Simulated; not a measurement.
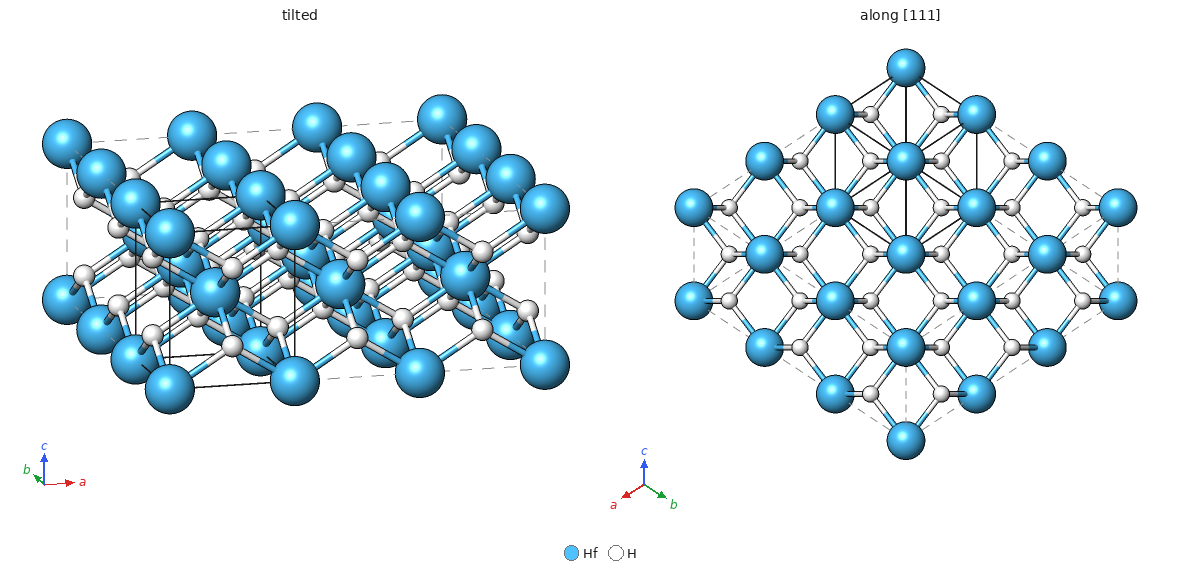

An orthographic ball-and-stick view of the structure, slightly off an axis and along [111]. A block of 3×3×1 cells is shown, with one conventional unit cell in solid outline. Cell: a = 3.485 Å, b = 3.485 Å, c = 4.318 Å, α = 90.00°, β = 90.00°, γ = 90.00°.

- Formula: HfH2.
- It is body-centred tetragonal, space group I4/mmm (No. 139).
- With Z = 2, the cell contains 2 Hf, 4 H.
- Hf is surrounded by eight H in a distorted cubic arrangement at about 2.0 Å. Each H atom is coordinated by four Hf in a distorted tetrahedral arrangement at about 2.0 Å. Some metal-metal contacts may not be counted.
- The bonds build a three-dimensional framework.

The model was built from a structure listed in the Materials Project, with elements exchanged, so it need not be a known form of the compound. The geometry comes from a coarse first relaxation with the program, DFT PBE, scalar-relativistic, plane waves, PAW.

The PBE cell relaxation behind this (3 atoms in its input) took 3.8 s of wall time on one thread (processor not recorded). The program was a development build.
